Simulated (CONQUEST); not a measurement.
**TiPbO₃: 7 runs along one coordinate**

System: TiPbO₃ (Pm-3m, 5 atoms in the cell).
Method: Kohn-Sham DFT of a periodic cell, PBE, PseudoDojo NC PBE, no spin polarisation (CONQUEST 1.3).

The 7 runs differ only in the geometry, by an even scaling of the cell at fixed fractional positions. The structure derives from a Materials Project entry.

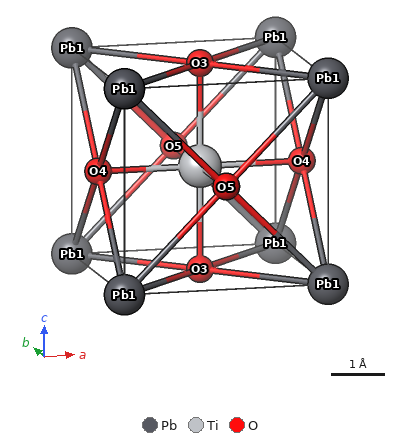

Figure 1. The structure of run 4 (ball-and-stick view of the cell of the calculation, seen slightly off an axis; atoms are numbered from 1 in the order of the input).

## Input of run 4
```
IO.Title TiPbO3
IO.Coordinates coords.dat
IO.FractionalAtomicCoords T
IO.Iprint 2
IO.Iprint_init 1
General.NumberOfSpecies 3
General.PseudopotentialType hamann
AtomMove.TypeOfRun static
AtomMove.FullStress T
Grid.PointsAlongX 48
Grid.PointsAlongY 48
Grid.PointsAlongZ 48
DM.SolutionMethod diagon
Diag.MPMesh T
Diag.GammaCentred T
Diag.MPMeshX 7
Diag.MPMeshY 7
Diag.MPMeshZ 7
Diag.kT 0.00183747
minE.SCTolerance 1e-6
SC.MaxIters 100
IO.AtomChargeOutput T
%block ChemicalSpeciesLabel
1 207.200 Pb
2 47.880 Ti
3 16.000 O
%endblock
```

Command:
```bash
OMP_NUM_THREADS=1 Conquest
```

Lattice vectors (Å) and fractional positions of run 4:
```
   3.969049    0.000000    0.000000
   0.000000    3.969049    0.000000
   0.000000    0.000000    3.969049
Pb  0.000000  0.000000  0.000000
Ti  0.500000  0.500000  0.500000
O   0.500000  0.500000  0.000000
O   0.000000  0.500000  0.500000
O   0.500000  0.000000  0.500000
```

Run 5 has the same physical settings and fractional positions; its lattice vectors (Å) are:
```
   3.995335    0.000000    0.000000
   0.000000    3.995335    0.000000
   0.000000    0.000000    3.995335
```

## Results, with one run withheld

```csv
run,volume per atom (Å³),"free energy per atom, from the lowest run given (meV)",pressure (GPa),gap on the mesh (eV)
1,11.755,25.12,12.70,1.66
2,12.005,9.26,7.17,1.68
3,12.255,1.67,2.93,1.69
4,12.505,0.00,−0.80,1.70
5,12.755,?,?,?
6,13.005,14.04,−7.62,1.70
7,13.255,27.52,−9.92,1.69
```

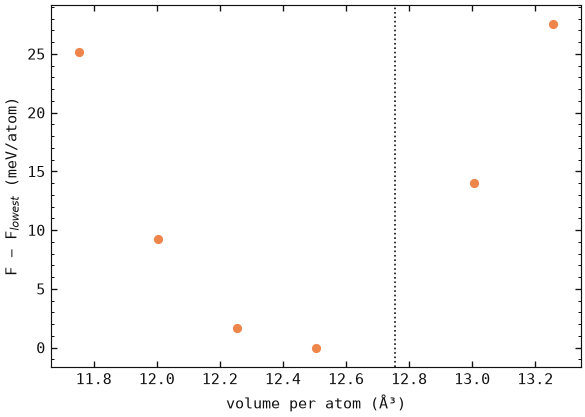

Figure 2. Free energy per atom of the runs given; the dotted line marks run 5.

What should run 5 give?

A cubic polynomial in V^(−2/3) (the Birch–Murnaghan form), fitted to the 6 runs given, misses them by at most 0.23 meV per atom. With x = V^(−2/3) − 0.18621 Å⁻², it reads F = −0.085465 − 135.58 x + 4.7805e+05 x² + 3.3367e+06 x³ (meV per atom). At run 5 it gives 4.62 meV per atom, and the run itself gives 4.26. The slope of the fit gives a pressure −dF/dV of −4.51 GPa there, and the run prints −4.57 GPa. The two needn't agree exactly: the fit is approximate, and the printed stress is taken on a finite basis. The fit has its minimum at 12.431 Å³ per atom, where V d²F/dV² gives 191 GPa: the bulk modulus at this level, since symmetry fixes the shape and the positions. The gap on the mesh lies between 1.66 eV (run 1) and 1.70 eV (run 6); run 5 has 1.70 eV. These are gaps of this functional on this mesh, which can miss the band edges; they aren't the measured gap.

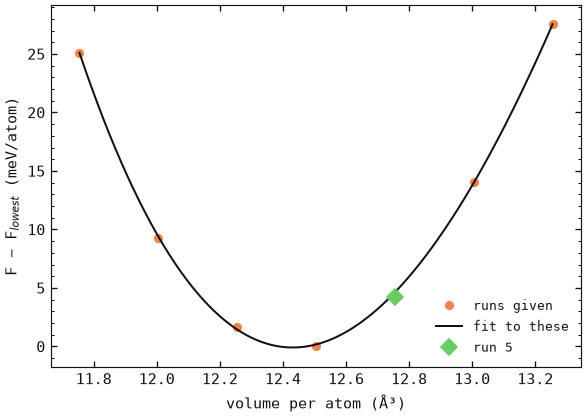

Figure 3. The fit and the withheld run.

## Some lines of the output (run 5)
```
[...]
      Using Fermi-Dirac smearing
          DFT Total Energy                 :      -178.941280707674167 Ha
          Free Energy (E-TS)               :      -179.792018496293110 Ha
          DFT Total Energy                 :      -175.961523763263557 Ha
          DFT Total Energy                 :      -179.344409421161345 Ha
          DFT Total Energy                 :      -179.422018912145489 Ha
          DFT Total Energy                 :      -179.474084703915622 Ha
          DFT Total Energy                 :      -179.474050988040119 Ha
          DFT Total Energy                 :      -179.474169502008124 Ha
          DFT Total Energy                 :      -179.474263521745854 Ha
          DFT Total Energy                 :      -179.474263460244515 Ha
          DFT Total Energy                 :      -179.474263525991972 Ha
      |* DFT total energy        =      -179.474263525991972 Ha
    force: Average pressure:     -4.57053247 GPa
```

Notes: Further notes kept with the run: readDiagInfo: matrix size is a prime number 53; readDiagInfo: prime: set block_size_c = block_size_r = 1. Points of doubt noted for this run: small atomic basis. Spin–orbit coupling is left out, which matters for Pb. With a small basis of atomic orbitals these values can differ much from converged plane-wave results.

Time and hardware: 7 timed runs behind this (PBE equation of state) took 3.9 to 5.2 min of wall time each (median 4.8 min), on one thread of AMD EPYC (Zen 3). The hosts were shared, so the times are rough.
